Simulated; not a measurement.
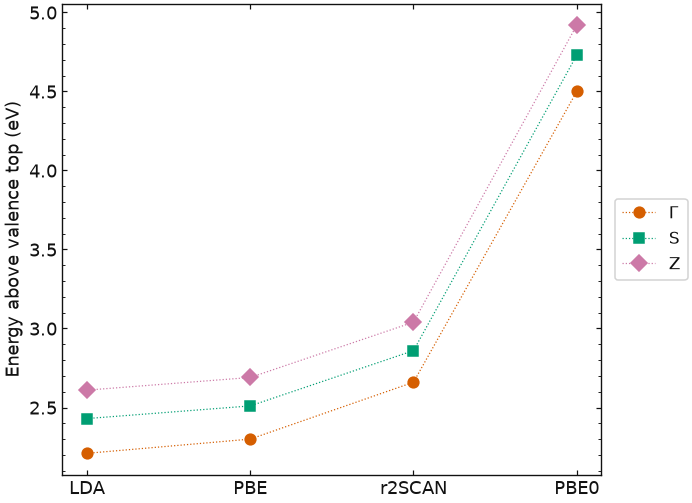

Lowest conduction level at each named k point, counted from the valence-band top at T, by several methods on one cell of BaTiO$_{3}$, space group Amm2 (No. 38), 5 atoms in the primitive cell, relaxed with r2SCAN; a = 3.96 Å, b = 4.05 Å, c = 4.05 Å, α = 89.67°, β = 90.00°, γ = 90.00°. All runs are without spin-orbit coupling and carry no moments. The names follow the standardised cell of this lattice; in reduced coordinates of the cell that was run, S is (0, 0.5, 0), Z is (0.5, 0, 0) and T is (0.5, 0.5, 0.5).

| method | program | Γ (eV) | S (eV) | Z (eV) |
| --- | --- | --- | --- | --- |
| LDA | unnamed code | 2.21 | 2.43 | 2.61 |
| PBE | unnamed code | 2.30 | 2.51 | 2.69 |
| r2SCAN | unnamed code | 2.66 | 2.86 | 3.04 |
| PBE0 | unnamed code | 4.50 | 4.73 | 4.92 |

> One method is left out: HSE06. Predict its row. It was run as: HSE06, built-in PAW set, 4×4×4 k mesh, 420 eV cutoff, fixed occupations.

HSE06 screens off the long-range part of PBE0's exact exchange, so it lies between PBE and PBE0, here 0.75 eV under PBE0 at Γ. HSE06 gives 3.75 eV at Γ, 3.98 eV at S and 4.16 eV at Z, which is +1.45 eV from PBE at Γ.

> Does HSE06 shift these levels rigidly from PBE?

The shifts are +1.45 eV at Γ, +1.47 eV at S and +1.47 eV at Z, and at points that aren't plotted +1.63 eV (Y) and +1.71 eV (T): over the named points that both runs hold, a spread of 0.26 eV on a mean of 1.55 eV, so one shift describes them only roughly.

> How do the methods rank at Γ?

From low to high: LDA 2.21, PBE 2.30, r2SCAN 2.66, HSE06 3.75, PBE0 4.50 eV.

Settings. LDA: built-in PAW set, 6×6×6 k mesh, 420 eV cutoff, fixed occupations. PBE: built-in PAW set, 6×6×6 k mesh, 420 eV cutoff, Fermi-Dirac smearing of 0.02 eV. r2SCAN: built-in PAW set, 6×6×6 k mesh, 500 eV cutoff, fixed occupations. PBE0: built-in PAW set, 4×4×4 k mesh, 420 eV cutoff, fixed occupations.

These are five of the 6 methods that were run on this cell. LDA, r2SCAN, HSE06 and PBE0: the PAW data sets were made with another functional. LDA, GGA and most meta-GGA functionals understate gaps. The names follow the standardised cell of this lattice; in reduced coordinates of the cell that was run, Y is (0, 0.5, 0.5) and T is (0.5, 0.5, 0.5).

Wall-clock times with 5 atoms in the input: PBE single point, 3.7 s on 4 threads; LDA single point, 4.1 s on 2 threads; r2SCAN single point, 7.1 s on 4 threads; HSE06 single point, 54 s on 4 threads; PBE0 single point, 63 s on one NVIDIA H100 GPU, with 2 threads. They ran on 2 to 4 threads of AMD EPYC 7R13 (Zen 3) or Arm Neoverse V1, plus one NVIDIA H100 GPU for one of the runs. The times give a sense of scale, and aren't a controlled comparison. The hosts were shared, so the times are rough. The program was a development build.
